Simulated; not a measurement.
Given this structure:

```
Y In Rh
1.0
     4.62727    0.00000    0.00000
     0.00000    4.62727    0.00000
     0.00000    0.00000    7.45226
Y In Rh
1 5 1
Direct
  0.00000 0.00000 0.00000
  0.00000 0.50000 0.30174
  0.00000 0.50000 0.69826
  0.50000 0.00000 0.30174
  0.50000 0.00000 0.69826
  0.50000 0.50000 0.00000
  0.00000 0.00000 0.50000
```

Q: What does this file describe?

A: It has the composition YIn5Rh. The symmetry is that of P4/mmm (No. 123), on a primitive tetragonal lattice. Atoms per cell: 7 (1 Y, 5 In, 1 Rh). The Y atoms are each bonded to twelve In in a cuboctahedral arrangement at 3.23 to 3.27 Å. Around each Rh lie eight In in a cubic arrangement at 2.75 Å. The bonds build a three-dimensional framework.

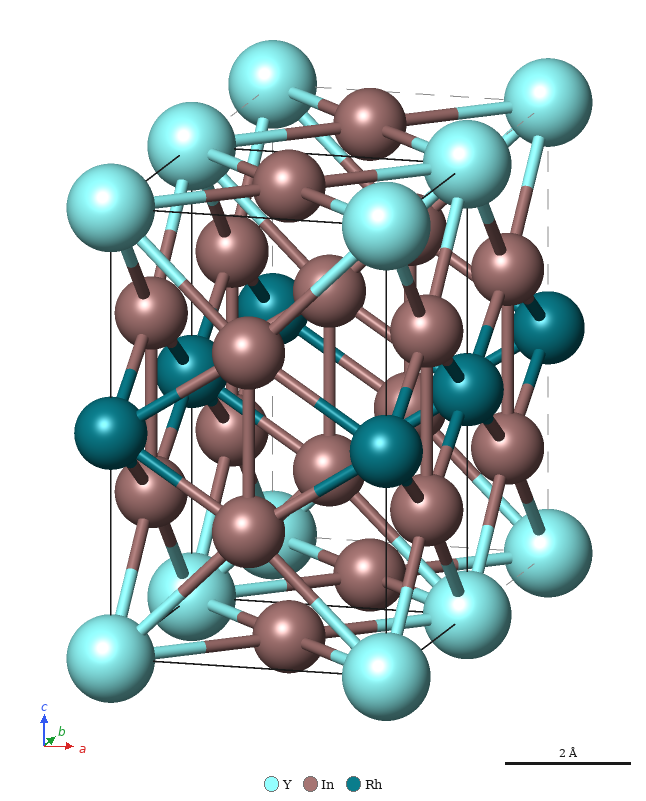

Ball-and-stick representation of a periodic structure, projected slightly off an axis. Shown are 1×2×1 repeats of the conventional unit cell, one of them outlined in solid lines. Colours: yttrium teal, indium brown, rhodium blue.

Its origin is a structure listed in the Materials Project. Earlier steps of the study may have refined or changed the cell and positions. The program was used for an electronic-structure calculation on it.

The r2SCAN single point behind this (7 atoms in its input) took 96 s (wall time) on 2 threads of virtual AMD Turin (Zen 5), with a peak memory of 1.6 GiB. Launch command: `dft run input.yaml --threads 2 --pin off --max-ram 5120MiB --backend cpu --events-out ev --progress --plain --runs-dir out`. The host was shared, so the time is rough. The program was a development build.
